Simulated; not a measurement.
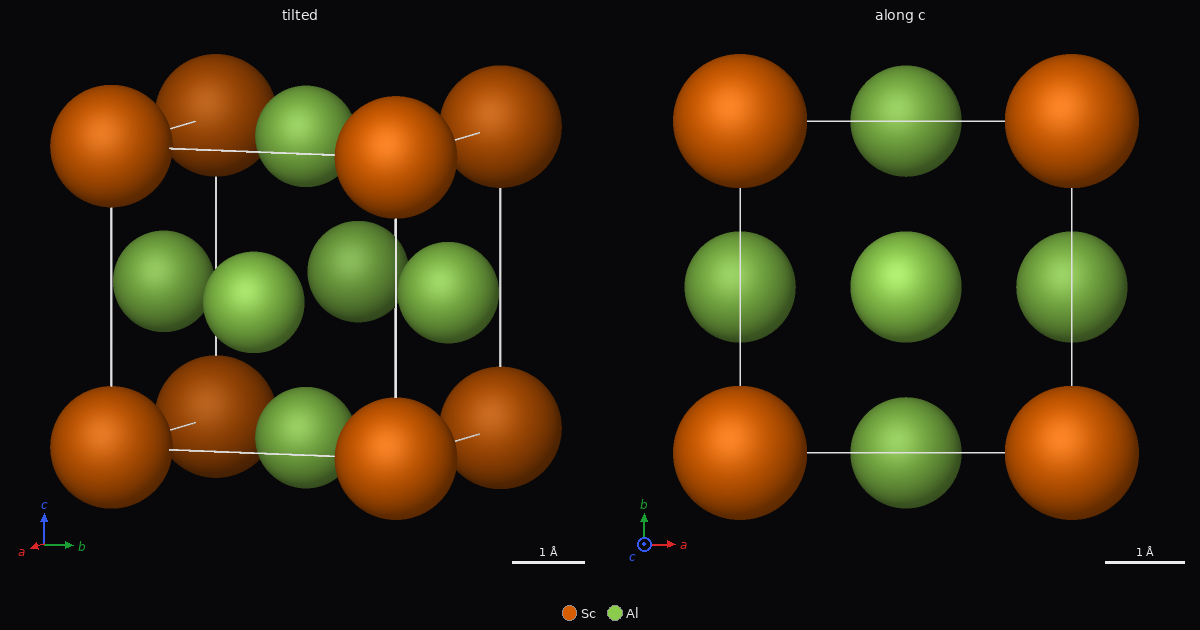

We look at a spheres-only model of the crystal slightly off an axis and along the c axis. The edges of the conventional unit cell are marked.

ScAl$_{3}$, space group Pm-3m (No. 221), a = 4.25 Å, b = 4.25 Å, c = 4.25 Å, α = 90.00°, β = 90.00°, γ = 90.00°.

Calculation details: unnamed code, DFT PBE, scalar-relativistic, plane waves, PAW; plane waves up to 420 eV, a 10×10×10 mesh of k-points, Gaussian smearing of 0.1 eV, no spin polarisation.

**Is the electronic structure metallic or gapped?**

No gap: in this calculation bands cross the Fermi level.

**State the hydrostatic pressure.**

The computed pressure is -7.2 GPa (stretched: it would shrink).

The structure was taken from a structure listed in the Materials Project. The cell was then strained or its atoms displaced on purpose. It was the input of a calculation with the program.

At this level of theory the cell isn't at rest (stretched, at -7 GPa), so its distances can differ from those at equilibrium, the more so the softer the solid.

Time and hardware: the PBE single point behind this (4 atoms in its input) took 3.7 s of wall time on one thread (processor not recorded). The program was a development build.
